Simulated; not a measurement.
Run report: SrLaNiO$_{4}$, density-of-states calculation (part 1 of 2)

System: SrLaNiO$_{4}$ (disordered cell, 14 atoms in the cell).
Method: DFT PBE, scalar-relativistic, plane waves, PAW, no spin polarisation.

The structure derives from a Materials Project entry. It belongs to a series of runs on one base structure; here: the glass on a finer mesh. Figures and captions count atoms from 1; the log counts them from 0 in places.

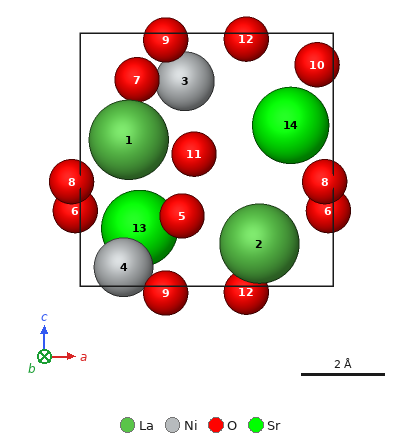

Figure 1. The input geometry (spheres-only view of the cell of the calculation, along the b axis; atoms are numbered from 1 in the order of the input). An atom can appear more than once, as a periodic image.

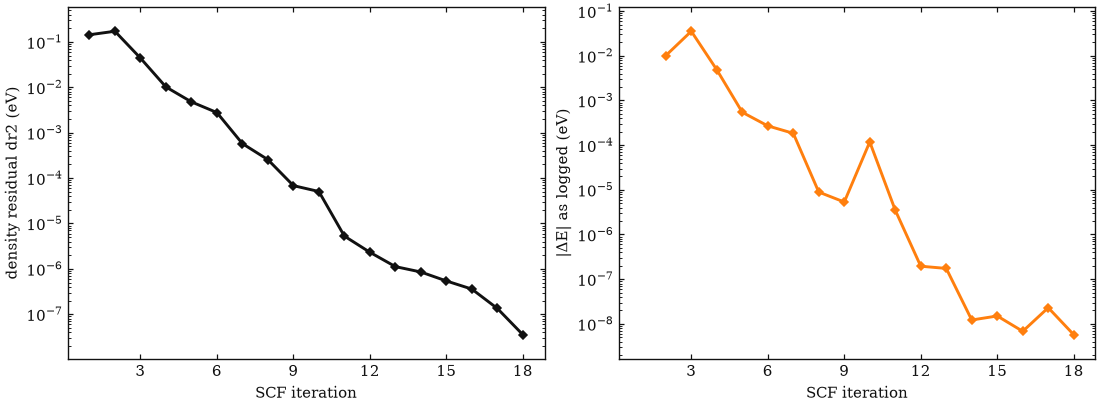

Figure 2. Convergence of the self-consistent field: density residual dr2 and size of the energy change against the SCF iteration. The residual falls almost steadily, with no more than small rises.

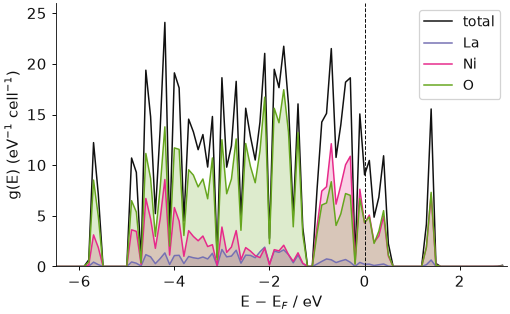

Figure 3. Density of states (projected on Löwdin-orthogonalised atomic shells), with energies from the Fermi level. There are states at the Fermi level: a metal at this level of theory.

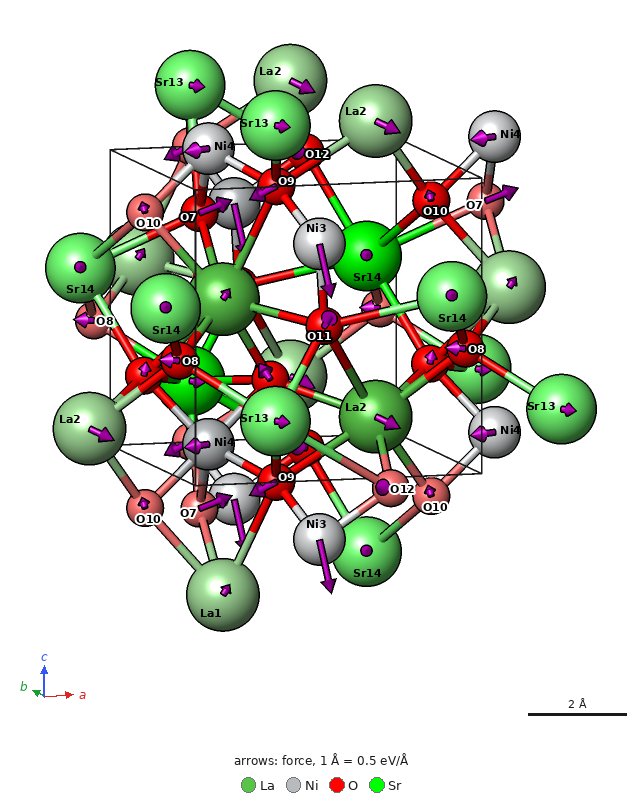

Figure 4. Forces on the atoms as pink arrows (ball-and-stick view of the cell of the calculation, seen slightly off an axis; neighbours outside the cell are drawn fainter; atoms are numbered from 1 in the order of the input). The largest act on Ni3 (0.58 eV/Å); O7 (0.40 eV/Å); O11 (0.36 eV/Å); O9 (0.35 eV/Å), among others. 

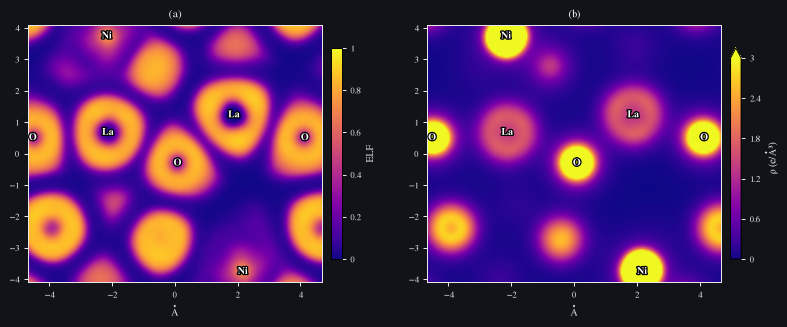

Figure 5. (a) ELF; (b) valence charge density (pseudo) on the (111) plane of the calculation cell. Atoms in the plane: La, Ni and O. La–O (2.36 Å): the density is about 0.51 e/Å³ at the midpoint; the ELF peaks at about 0.85 in the valence shell of O, 0.6 Å from its nucleus, and drops to about 0.25 between the two atoms (no shared pair; the contact is polar). La–O (2.42 Å): the density is about 0.46 e/Å³ at the midpoint; the ELF is about 0.25 at the midpoint; no shared pair; the contact is polar. Away from the nuclei the density in this plane falls to 0.01 e/Å³ at its lowest. The strong features right at La and Ni lie inside the PAW spheres (semicore, d or f shells) and say nothing about bonding. In a PAW calculation such maps are meaningful between the atoms, not at the nuclei.

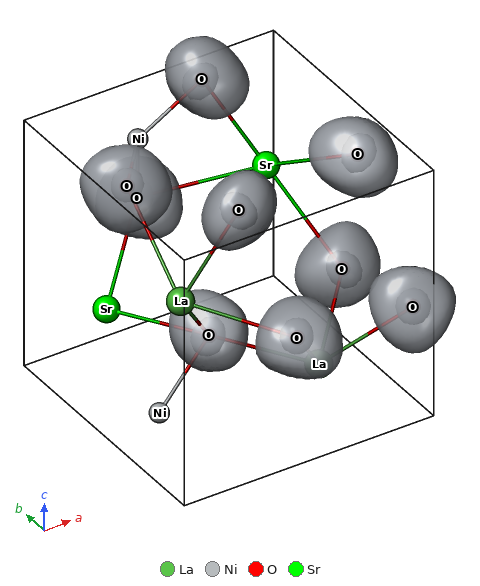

Figure 6. Isosurface of the ELF at 0.7 (grey), seen at an oblique angle. Only the valence region is drawn (cores and ρ < 0.01 e/Å³ removed). Sticks mark near contacts. The outline is the calculation cell. Values along some short contacts: Ni–O (1.81 Å): the ELF is about 0.30 at the midpoint (no shared pair; the contact is polar). La–O (2.28 Å): the ELF is about 0.30 at the midpoint; a polar contact without a shared pair, in a metal.

The input that produced these results follows, with the program's output.

**The input**
```yaml
crystal:
  lattice:
    - [6.1212746788, 0.0, 0.0]
    - [0.0, 6.1212746788, 0.0]
    - [0.0, 0.0, 6.1212746788]
  atoms:
    - { symbol: La, position: [0.1916398668, 0.3212220647, 0.5791390761] }
    - { symbol: La, position: [0.707904937, 0.2622955473, 0.168882042] }
    - { symbol: Ni, position: [0.4131747203, 0.9331022756, 0.810449189] }
    - { symbol: Ni, position: [0.1708012317, 0.4215153515, 0.0755984856] }
    - { symbol: O, position: [0.4022268613, 0.4711012562, 0.2783610277] }
    - { symbol: O, position: [0.9803770063, 0.5391514456, 0.2992972224] }
    - { symbol: O, position: [0.2243953105, 0.7062260628, 0.8168188055] }
    - { symbol: O, position: [0.9657205619, 0.0759646198, 0.413747177] }
    - { symbol: O, position: [0.3375046934, 0.1850984771, 0.9738936617] }
    - { symbol: O, position: [0.9357715371, 0.3745554833, 0.8758253756] }
    - { symbol: O, position: [0.4495289678, -0.0047987293, 0.5224466359] }
    - { symbol: O, position: [0.656066804, 0.910049469, 0.976972603] }
    - { symbol: Sr, position: [0.2348034162, 0.8506904651, 0.2290722207] }
    - { symbol: Sr, position: [0.8313067581, 0.7832043311, 0.6361522947] }
basis:
  ecutwfc: 420
kpoints:
  mp_grid: { grid: [2, 2, 2] }
hamiltonian:
  xc: pbe
scf:
  occupations: { method: gaussian, width: 0.05 }
  n_extra_bands: 98
output:
  forces: true
  stress: true
  eigenvalues: true
  populations: true
  dos: { projected: true, de: 0.05 }
  bader: true
  write_density: true
  write_potential: true
  elf: true
  volumetric_format: npy
```

Run as:
```bash
dft run input.yaml --threads 8 --pin off --max-ram 14336MiB --backend cpu --events-out ev --progress --plain --runs-dir out
```

**The program's output**
```
La: projections on atomic orbitals take those of the free atom [Kr 4d10] 4f0 5s2 5p6 5d1 6s2, of charge +0.00 (hamiltonian.pseudopotentials.projection_atoms); the dataset's partial waves leave at most 1.9e-5 of an orbital's norm unspanned inside its sphere
scf.n_extra_bands = 98 over 63 filled bands (N_el = 126.0): the run solves 161 bands
Engine: dft, x86_64-unknown-linux-gnu
Pseudopotentials: kind: paw
Pseudopotential: La, paw, valence charge 11, recommended cutoff 420 eV (normal), La.paw
Pseudopotential: Ni, paw, valence charge 18, recommended cutoff 420 eV (normal), Ni.paw
Pseudopotential: O, paw, valence charge 6, recommended cutoff 420 eV (normal), O.paw
Pseudopotential: Sr, paw, valence charge 10, recommended cutoff 420 eV (normal), Sr.paw
Functional definition: PBE
  parameter kappa = 0.804
  parameter beta = 0.06672455060314922
  exchange = pbe_x(kappa = kappa, mu = beta*pi^2/3)
  correlation = pbe_c(beta = beta)
Crystal: 14 atoms, lattice volume = 229.364 Å³
Basis set: ecut = 420 eV, 4457 PW (Γ), exchange–correlation on 90×90×90 points (8 copies of the dense FFT grid, shifted against one another)
Bands: 161, of which v1, the nominal top of the filled ones, is band 63 counted from 1 (62 counted from 0)
Symmetry: 1 space group operations
Space group: P1 (ITA 1), of the structure as read, at distance tolerance 6.1e-5 Å
k-points: 8
Non-local potential: La, projectors of the file, l = 0: 3, l = 1: 2, l = 2: 2, l = 3: 3
Non-local potential: Ni, projectors of the file, l = 0: 3, l = 1: 2, l = 2: 3, l = 3: 1
Non-local potential: O, projectors of the file, l = 0: 2, l = 1: 2, l = 2: 1
Non-local potential: Sr, projectors of the file, l = 0: 3, l = 1: 2, l = 2: 2
PAW form: soft (Blöchl's): semilocal exchange-correlation on the pseudo side does not see the compensation charge
PAW one-centre angular grid: La, 590 points (default); XC on 64 Gauss nodes
PAW one-centre angular grid: Ni, 590 points (default); XC on 64 Gauss nodes
PAW one-centre angular grid: O, 110 points (default); XC on 64 Gauss nodes
PAW one-centre angular grid: Sr, 110 points (default); XC on 64 Gauss nodes
Initial density: superposition of atomic densities (neutral atoms: chi_scale 0, normalization atom), corrected by the library's trained network
Initial wavefunctions: pseudopotential atomic-orbital guess
Functional: x = pbe(κ = 0.804, μ = 0.2195149727645171), c = pbe(β = 0.06672455060314922)
SCF iter   1: F=—  HF=-35817.504363 eV  |F-HF|=—  |Δ(HF+E_count)|=         —  Δρ=1.39e-2  dr2=1.44e-1  ethr=1.77e-3  ⟨swp⟩=5.8  Hψ=6133  notcnv=0  defer=507
preconditioner: auto → LDOS  [metal: Δε(μ)=0.031 eV  Ē_g=20.877 eV  σ=0.050 eV  W_gap=0.32  n_scr=56 (ndim 8)  ℏωp=24.8 eV  f_vac=0.122  D(μ)=13.63/eV (n_scr^D=146)  β→1.0]
SCF iter   2: F=—  HF=-35817.514486 eV  |F-HF|=—  |Δ(HF+E_count)|=   1.01e-2  Δρ=1.72e-2  dr2=1.72e-1  ethr=1.15e-4  ⟨swp⟩=2.0  Hψ=2035  notcnv=0  defer=741
SCF iter   3: F=—  HF=-35817.479081 eV  |F-HF|=—  |Δ(HF+E_count)|=   3.54e-2  Δρ=7.55e-3  dr2=4.42e-2  ethr=1.15e-4  ⟨swp⟩=2.1  Hψ=1096  notcnv=0  defer=741
SCF iter   4: F=—  HF=-35817.474211 eV  |F-HF|=—  |Δ(HF+E_count)|=   4.87e-3  Δρ=2.33e-3  dr2=1.02e-2  ethr=3.51e-5  ⟨swp⟩=1.5  Hψ=556  notcnv=0  defer=741
SCF iter   5: F=—  HF=-35817.473667 eV  |F-HF|=—  |Δ(HF+E_count)|=   5.44e-4  Δρ=1.55e-3  dr2=4.78e-3  ethr=8.09e-6  ⟨swp⟩=1.0  Hψ=547  notcnv=0  defer=741
SCF iter   6: F=—  HF=-35817.473398 eV  |F-HF|=—  |Δ(HF+E_count)|=   2.70e-4  Δρ=1.12e-3  dr2=2.78e-3  ethr=3.80e-6  ⟨swp⟩=1.0  Hψ=547  notcnv=0  defer=741
SCF iter   7: F=—  HF=-35817.473214 eV  |F-HF|=—  |Δ(HF+E_count)|=   1.84e-4  Δρ=5.09e-4  dr2=5.75e-4  ethr=2.20e-6  ⟨swp⟩=1.0  Hψ=547  notcnv=0  defer=741
SCF iter   8: F=—  HF=-35817.473205 eV  |F-HF|=—  |Δ(HF+E_count)|=   8.91e-6  Δρ=3.43e-4  dr2=2.55e-4  ethr=4.56e-7  ⟨swp⟩=1.1  Hψ=548  notcnv=0  defer=741
SCF iter   9: F=—  HF=-35817.473200 eV  |F-HF|=—  |Δ(HF+E_count)|=   5.33e-6  Δρ=1.69e-4  dr2=6.82e-5  ethr=2.02e-7  ⟨swp⟩=1.0  Hψ=547  notcnv=0  defer=741
SCF iter  10: F=—  HF=-35817.473082 eV  |F-HF|=—  |Δ(HF+E_count)|=   1.18e-4  Δρ=1.74e-4  dr2=5.06e-5  ethr=5.41e-8  ⟨swp⟩=1.0  Hψ=1100  notcnv=0  defer=696
SCF iter  11: F=—  HF=-35817.473078 eV  |F-HF|=—  |Δ(HF+E_count)|=   3.50e-6  Δρ=7.20e-5  dr2=5.27e-6  ethr=4.02e-8  ⟨swp⟩=1.0  Hψ=547  notcnv=0  defer=696
SCF iter  12: F=—  HF=-35817.473078 eV  |F-HF|=—  |Δ(HF+E_count)|=   1.95e-7  Δρ=3.38e-5  dr2=2.32e-6  ethr=4.18e-9  ⟨swp⟩=2.0  Hψ=799  notcnv=0  defer=696
SCF iter  13: F=—  HF=-35817.473079 eV  |F-HF|=—  |Δ(HF+E_count)|=   1.74e-7  Δρ=2.17e-5  dr2=1.12e-6  ethr=1.84e-9  ⟨swp⟩=1.0  Hψ=547  notcnv=0  defer=696
SCF iter  14: F=—  HF=-35817.473079 eV  |F-HF|=—  |Δ(HF+E_count)|=   1.22e-8  Δρ=1.96e-5  dr2=8.52e-7  ethr=8.87e-10  ⟨swp⟩=1.0  Hψ=547  notcnv=0  defer=696
SCF iter  15: F=—  HF=-35817.473079 eV  |F-HF|=—  |Δ(HF+E_count)|=   1.50e-8  Δρ=1.61e-5  dr2=5.41e-7  ethr=6.76e-10  ⟨swp⟩=1.0  Hψ=547  notcnv=0  defer=696
SCF iter  16: F=—  HF=-35817.473079 eV  |F-HF|=—  |Δ(HF+E_count)|=   6.81e-9  Δρ=1.30e-5  dr2=3.58e-7  ethr=4.29e-10  ⟨swp⟩=1.0  Hψ=547  notcnv=0  defer=696
SCF iter  17: F=—  HF=-35817.473079 eV  |F-HF|=—  |Δ(HF+E_count)|=   2.30e-8  Δρ=7.85e-6  dr2=1.34e-7  ethr=2.84e-10  ⟨swp⟩=1.0  Hψ=547  notcnv=0  defer=696
SCF iter  18: F=-35817.473079 eV  HF=-35817.473079 eV  |F-HF|=2.69e-8  |Δ(HF+E_count)|=   5.72e-9  Δρ=4.04e-6  dr2=3.54e-8  ethr=7.94e-11  ⟨swp⟩=18.0  Hψ=11461  notcnv=0
SCF 1 converged in 18 iterations: F = -35817.473079 eV  dr2 = 3.54e-8
  greatest PAW one-centre occupation: 1.001 electrons in one spin orbital (limit 2), on the Ni atom at site 3 (counted from 0), in its partial waves of l = 1
SCF converged after 18 iterations
Free energy (F): -35817.473079 eV
Harris-Foulkes:  -35817.473079 eV  (|F-HF|=2.69e-8)
Internal energy: -35817.453879 eV  (E = F + TS)
E sigma→0 (E₀):  -35817.463479 eV
Entropy (-TS):   -0.019199 eV (-1.371 meV/atom)
Fermi energy:    8.135720 eV
--- Per-component energies (eV) ---
  E_band       = -1205.190734
  E_kinetic    = 2830.215917
  E_local      = -17060.569630  (includes V_loc(G=0)·N_el)
  E_nonlocal   = 2250.045902
  E_hartree    = 6948.467330
  E_xc         = -1386.807165
  E_vxc        = -1592.789959  (∫ρ·V_xc dr)
  E_paw        = -20737.674945  (= ΣΔE_a)
  E_vpaw       = -1529.038618  (= ΣTr[D̂ρ^β])
  E_aug_tail   = 0.019971  (compensation charges beyond the density's cutoff)
  E_ewald      = -8661.151259
  E_smearing   = -0.019199  (= −TS)
  E_closure    = -0.000000  (closes the sum)
  Σ components = -35817.473079   (vs F -35817.473079, Δ=0.00e0)
--- Forces (eV/Å), atoms counted from 1 ---
  atom   1  La     0.08833371     0.03015391     0.10811058
  atom   2  La     0.22585777    -0.16501052    -0.11376693
  atom   3  Ni     0.09930896    -0.10545761    -0.56181951
  atom   4  Ni    -0.29624305    -0.10278299    -0.01044945
  atom   5  O     -0.07635942     0.17739296     0.15975897
  atom   6  O      0.01986663    -0.03265326     0.15549970
  atom   7  O      0.37721163     0.05742920     0.11549322
  atom   8  O     -0.23189654    -0.00529558     0.01985075
  atom   9  O     -0.23429756     0.20713268    -0.16406625
  atom  10  O     -0.01180359     0.08337138     0.10885620
  atom  11  O      0.17970720     0.30076126     0.09355675
  atom  12  O     -0.23179166    -0.19844098     0.05510475
  atom  13  Sr     0.13026560    -0.12464674    -0.00942879
  atom  14  Sr    -0.03819587    -0.12196115     0.04329004
  max |Σ_I F_I| component: 3.62e-5 eV/Å
```

The PBE single point behind this (14 atoms in its input) needed 18 s (wall time) on 8 threads of Intel Xeon Platinum 8488C (Sapphire Rapids), with a peak memory of 1.4 GiB. The host was shared with other jobs. The program was a development build.
